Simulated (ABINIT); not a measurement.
I: positron calculation (part 2 of 2)

I (1 atom in the cell); Kohn-Sham DFT of a periodic cell, LDA, JTH PAW LDA v2.0, no spin polarisation (ABINIT 10.8.3); cutoff 299.33 eV, 6×6×6 k-mesh, fermi-dirac of 0.05 eV. The structure derives from a Materials Project entry.

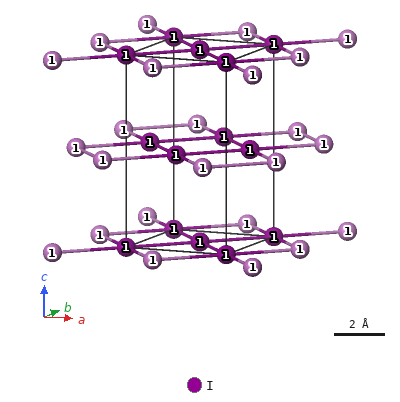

Fig. 1: The structure (ball-and-stick view of the cell 4 times as large as that of the calculation, set on its symmetry axes, seen slightly off an axis; neighbours outside the cell are drawn fainter; atoms are numbered from 1 in the order of the input). An atom can appear more than once, as a periodic image.

## Output, continued
```
 cartesian forces (eV/Angstrom) at end:
    1     -0.00000000000000    -0.00000000000000    -0.00000000000000
 frms,max,avg= 0.0000000E+00 0.0000000E+00   0.000E+00  0.000E+00  0.000E+00 e/A
 length scales=  1.889726125908  1.889726125908  1.889726125908 bohr
              =  1.000000000000  1.000000000000  1.000000000000 angstroms
 Fermi (or HOMO) energy (hartree) =  -0.17997   Average Vxc (hartree)=  -0.31915
 Eigenvalues (hartree) for nkpt=  46  k points:
 kpt#   1, nband=  8, wtk=  0.00463, kpt=  0.0000  0.0000  0.0000 (reduced coord)
  -0.67987   -0.23594   -0.13900   -0.12830   -0.00974    0.11811    0.13577    0.29229
      occupation numbers for kpt#   1
   2.00000    2.00000    0.00000    0.00000    0.00000    0.00000    0.00000    0.00000
 prteigrs : prtvol=0 or 1, do not print more k-points.

--- !EnergyTerms
iteration_state     : {dtset: 1, }
comment             : Components of total free energy in Hartree
kinetic             :  3.42914129818324E+00
hartree             :  1.18600199124774E+00
xc                  : -4.26446668438110E+00
Ewald energy        : -1.06015314279762E+01
psp_core            :  2.09716683679793E+00
local_psp           : -2.38204455731929E+00
PAW spherical_terms : -1.23935716644665E+00
internal            : -1.17750897098943E+01
'-kT*entropy'       : -3.58709424126104E-04
total_energy        : -1.17754484193185E+01
total_energy_eV     : -3.20426275157701E+02
...

--- !EnergyTermsDC
iteration_state     : {dtset: 1, }
comment             : '"Double-counting" decomposition of free energy'
band_energy         : -2.55059276122315E+00
Ewald energy        : -1.06015314279762E+01
psp_core            :  2.09716683679793E+00
xc_dc               : -1.64045567253273E+00
PAW spherical_terms :  9.20325490172357E-01
internal            : -1.17750875347618E+01
'-kT*entropy'       : -3.58709424126104E-04
total_energy_dc     : -1.17754462441859E+01
total_energy_dc_eV  : -3.20426215969330E+02
...

--- !EnergyTermsWithPAWCore
iteration_state     : {dtset: 1, }
comment             : 'Components of total free energy, including PAW core contributions'
Total energy        : -7.11068041483512E+03
Total energy DC     : -7.11068041265999E+03
Total energy (eV)   : -1.93491471239811E+05
Total energy DC (eV): -1.93491471180623E+05
...

 Cartesian components of stress tensor (hartree/bohr^3)
  sigma(1 1)=  8.95197682E-05  sigma(3 2)=  0.00000000E+00
  sigma(2 2)=  9.62607972E-05  sigma(3 1)=  0.00000000E+00
  sigma(3 3)=  3.51711265E-05  sigma(2 1)=  0.00000000E+00

-Cartesian components of stress tensor (GPa)         [Pressure= -2.1669E+00 GPa]
- sigma(1 1)=  2.63376251E+00  sigma(3 2)=  0.00000000E+00
- sigma(2 2)=  2.83209043E+00  sigma(3 1)=  0.00000000E+00
- sigma(3 3)=  1.03477027E+00  sigma(2 1)=  0.00000000E+00

================================================================================
== DATASET  2 ==================================================================

--- !DatasetInfo
iteration_state: {dtset: 2, }
dimensions: {natom: 1, nkpt: 1, mband: 1, nsppol: 1, nspinor: 1, nspden: 1, mpw: 240, }
cutoff_energies: {ecut:  11.0, pawecutdg:  22.0, }
electrons: {nelect:   1.00000000E+00, charge:   0.00000000E+00, occopt:   2.00000000E+00, tsmear:   1.00000000E-02, }
meta: {optdriver: 0, ionmov: 0, optcell: 0, iscf: 17, paral_kgb: 0, }
...

 mkfilename : getden/=0, take file _DEN from output of DATASET   1.

 Exchange-correlation functional for the present dataset will be:
  LDA: Perdew-Wang 92 LSD fit to Ceperley-Alder data - ixc=7
  J.P.Perdew and Y.Wang, PRB 45, 13244 (1992)

 Real(R)+Recip(G) space primitive vectors, cartesian coordinates (Bohr,Bohr^-1):
 R(1)=  0.0000000  4.4703370  7.3885270  G(1)= -0.1206930  0.1118484  0.0676725
 R(2)=  4.1427435  0.0000000  7.3885270  G(2)=  0.1206930 -0.1118484  0.0676725
 R(3)=  4.1427435  4.4703370  0.0000000  G(3)=  0.1206930  0.1118484 -0.0676725
 Unit cell volume ucvol=  2.7366306E+02 bohr^3
 Angles (23,13,12)=  7.05836908E+01  6.76855441E+01  4.17307651E+01 degrees

 Coarse grid specifications (used for wave-functions):

 getcut: wavevector=  0.0000  0.0000  0.0000  ngfft=  27  27  27
         ecut(hartree)=     11.000   => boxcut(ratio)=   2.02307

 Fine grid specifications (used for densities):

 getcut: wavevector=  0.0000  0.0000  0.0000  ngfft=  40  40  40
         ecut(hartree)=     22.000   => boxcut(ratio)=   2.19557

--- Pseudopotential description ------------------------------------------------
- pspini: atom type   1  psp file is ./I.LDA_PW-JTH.xml
 Pseudopotential format is: paw10
 basis_size (lnmax)=  4 (lmn_size=  8), orbitals=   0   0   1   1
 Spheres core radius: rc_sph= 2.30022271
 Shapefunction is SIN type: shapef(r)=[sin(pi*r/rshp)/(pi*r/rshp)]**2
 Radius for shape functions =  2.10879093
 Compensation charge density is not taken into account in XC energy/potential

--------------------------------------------------------------------------------

================================================================================

--- !BeginCycle
iteration_state: {dtset: 2, }
solver: {iscf: 17, nstep: 80, nline: 10, wfoptalg: 10, }
tolerances: {toldfe: 1.00E-07, }
...

     iter   Etot(hartree)      deltaE(h)  residm     nres2
 ETOT  1  -11.914926983095    -1.191E+01 3.107E-02 3.319E-01
 ETOT  2  -11.926968794140    -1.204E-02 5.891E-07 1.253E-01
 ETOT  3  -11.926968780999     1.314E-08 1.708E-12 1.388E-02
 ETOT  4  -11.926968786005    -5.006E-09 5.616E-21 1.137E-03

 At SCF step    4, etot is converged :
  for the second time, diff in etot=  5.006E-09 < toldfe=  1.000E-07

--- !ResultsGS
iteration_state: {dtset: 2, }
comment   : Summary of ground state results
lattice_vectors:
- [  0.0000000,   4.4703370,   7.3885270, ]
- [  4.1427435,   0.0000000,   7.3885270, ]
- [  4.1427435,   4.4703370,   0.0000000, ]
lattice_lengths: [   8.63564,    8.47069,    6.09477, ]
lattice_angles: [ 70.584,  67.686,  41.731, ] # degrees, (23, 13, 12)
lattice_volume:   2.7366306E+02
convergence: {deltae: -5.006E-09, res2:  1.137E-03, residm:  5.616E-21, diffor:  0.000E+00, }
etotal    :  -1.19269688E+01
entropy   :   0.00000000E+00
fermie    :  -1.51522861E-01
cartesian_stress_tensor: null
pressure_GPa: null
xred      :
- [  0.0000E+00,   0.0000E+00,   0.0000E+00,  I]
cartesian_forces: null
force_length_stats: {min: null, max: null, mean: null, }
...

 Integrated electronic density in atomic spheres:
 ------------------------------------------------
 Atom  Sphere_radius  Integrated_density
    1        2.30022          0.03006879

--------------------------------------------------------------------------------
 Results for electron-positron annihilation:

 # Zero-positron density limit of Arponen and Pajanne fitted by Sterne & Kaiser
   + GGA corrections
   Ref.: P.A. Sterne and J.H. Kaiser, Phys. Rev. B 43, 13892 (1991)
         B. Barbiellini, M.J. Puska, T. Torsti and R.M. Nieminen, Phys. Rev. B 51, 7341 (1995)
 # Enhancement factor of Sterne & Kaiser
   Ref.: P.A. Sterne and J.H. Kaiser, Phys. Rev. B 43, 13892 (1991)

 Positron lifetime                         (ps)   =  2.95314649E+02
 Positron lifetime with IPM for core elec. (ps)   =  2.97949651E+02
 Annihilation rate                         (ns-1) =  3.38621875E+00
 Annihilation rate with IPM for core elec. (ns-1) =  3.35627177E+00

 Annihilation rate core/valence decomposition:
   Core    contribution to ann.rate          (ns-1) =  1.38356682E-01
   Valence contribution to ann.rate          (ns-1) =  3.24786206E+00
   Core    contribution to ann.rate with IPM (ns-1) =  9.30834350E-02
   Valence contribution to ann.rate with IPM (ns-1) =  3.26318833E+00

 Annihilation rate PAW decomposition:
   Plane-wave contribution to ann.rate          (ns-1) =  3.40601689E+00
   Plane-wave valence contribution to ann.rate  (ns-1) =  3.28815122E+00
   On-site core contribution to ann.rate        (ns-1) =  2.04910117E-02
   On-site valence contribution to ann.rate     (ns-1) = -4.02891511E-02
   Plane-wave contribution to ann.rate with IPM (ns-1) =  3.36081369E+00
   Plane-wave core contrb. to ann.rate with IPM (ns-1) =  5.09058252E-02

      (*) IPM=Independent particle Model

================================================================================

 ----iterations are completed or convergence reached----

 Mean square residual over all n,k,spin=   56.162E-22; max=  56.162E-22
 reduced coordinates (array xred) for    1 atoms
       0.000000000000      0.000000000000      0.000000000000
 rms dE/dt=  0.0000E+00; max dE/dt=  0.0000E+00; dE/dt below (all hartree)
    1       0.000000000000      0.000000000000      0.000000000000

 cartesian coordinates (angstrom) at end:
    1      0.00000000000000     0.00000000000000     0.00000000000000
 length scales=  1.889726125908  1.889726125908  1.889726125908 bohr
              =  1.000000000000  1.000000000000  1.000000000000 angstroms
 Fermi (or HOMO) energy (hartree) =  -0.15152   Average Vxc (hartree)=  -0.27260
 Eigenvalues (hartree) for nkpt=   1  k points:
 kpt#   1, nband=  1, wtk=  1.00000, kpt=  0.0000  0.0000  0.0000 (reduced coord)
  -0.15152

--- !EnergyTerms
iteration_state     : {dtset: 2, }
comment             : Components of total free energy in Hartree
kinetic             :  7.38940976967316E-02
local_psp           : -1.79254885508823E-01
PAW spherical_terms : -1.39643042101278E-03
positronic          : -1.06757218233104E-01
electronic          : -1.17754462441859E+01
electron_positron_interaction: -4.83404773713031E-02
total_energy        : -1.19305439397903E+01
total_energy_eV     : -3.24646639270283E+02
...

--- !EnergyTermsDC
iteration_state     : {dtset: 2, }
comment             : '"Double-counting" decomposition of free energy'
band_energy         : -1.51522861265901E-01
PAW spherical_terms :  0.00000000000000E+00
electron_positron_dc:  4.83407968184163E-02
positronic          : -1.03182064447484E-01
electronic          : -1.17754462441859E+01
electron_positron_interaction: -4.83404773713031E-02
total_energy_dc     : -1.19269687860047E+01
total_energy_dc_eV  : -3.24549354379734E+02
...

== END DATASET(S) ==============================================================
================================================================================

 -outvars: echo values of variables after computation  --------
            acell      1.8897261259E+00  1.8897261259E+00  1.8897261259E+00 Bohr
           etotal1    -1.1775446244E+01
           etotal2    -1.1926968786E+01
            fcart1    -0.0000000000E+00 -0.0000000000E+00 -0.0000000000E+00
            fcart2     9.9999999999E+99  9.9999999999E+99  9.9999999999E+99
            rprim      0.0000000000E+00  2.3656004428E+00  3.9098401324E+00
                       2.1922454667E+00  0.0000000000E+00  3.9098401324E+00
                       2.1922454667E+00  2.3656004428E+00  0.0000000000E+00
           strten1     8.9519768227E-05  9.6260797243E-05  3.5171126512E-05
                       0.0000000000E+00  0.0000000000E+00  0.0000000000E+00
           strten2     9.9999999999E+99  9.9999999999E+99  9.9999999999E+99
                       9.9999999999E+99  9.9999999999E+99  9.9999999999E+99
 Calculation completed.
```

This output came from the following input.

## Input
```
# Datasets
ndtset 2

# Pseudopotentials
pp_dirpath "./"
pseudos "I.LDA_PW-JTH.xml"

# Structure
acell 3*1.0 Angstrom
rprim
     0.0000000000     2.3656004428     3.9098401324
     2.1922454667     0.0000000000     3.9098401324
     2.1922454667     2.3656004428     0.0000000000
ntypat 1
znucl 53
natom 1
typat 1
chkprim 0
chksymtnons 0
tolsym 1.0e-6
xred
            0.0            0.0            0.0

# Plane-wave basis
ecut 11.0
pawecutdg 22.0

# Exchange and correlation
ixc 7

# SCF cycle
nstep 80

# Output
iomode 3
prteig 0
prtebands 0
prtwf 0

# Dataset 1: electrons
kptopt1 1
ngkpt1 6 6 6
nshiftk1 1
shiftk1 0.0 0.0 0.0
nband1 8
occopt1 3
tsmear1 0.05 eV
tolvrs1 1.0e-10
prtden1 1

# Dataset 2: positron in the electrons' density
positron2 1
ixcpositron2 31
getden2 1
kptopt2 0
nkpt2 1
kpt2 0.0 0.0 0.0
nband2 1
occopt2 2
occ2 1.0
posocc2 1.0
toldfe2 1.0e-7
nline2 10
nnsclo2 2
optforces2 0
optstress2 0
prtden2 0
```

Run as:
```bash
abinit run.abi > log 2>&1
```

## Results in brief

```json
{"quantity": "outcome", "value": "converged"}
{"quantity": "space group (tolerance 0.01 Å)", "value": "Fmmm (69)"}
{"quantity": "electrons treated", "value": "7"}
{"quantity": "free energy", "value": "−320.4262 eV"}
{"quantity": "positron lifetime (one of the program's estimates)", "value": "295.3 ps"}
{"quantity": "gap on the k-point mesh", "value": "none (metallic)"}
{"quantity": "pressure", "value": "−2.17 GPa"}
{"quantity": "largest force (length of the vector)", "value": "under 0.001 eV/Å"}
{"quantity": "hardware", "value": "1 thread of AMD EPYC (Zen 5), 32 GiB of memory available, shared host"}
```

## Remarks

Points of doubt noted for this run: PAW basis incomplete for positron. The cell holds an odd number of electrons but the run has no spin polarisation.
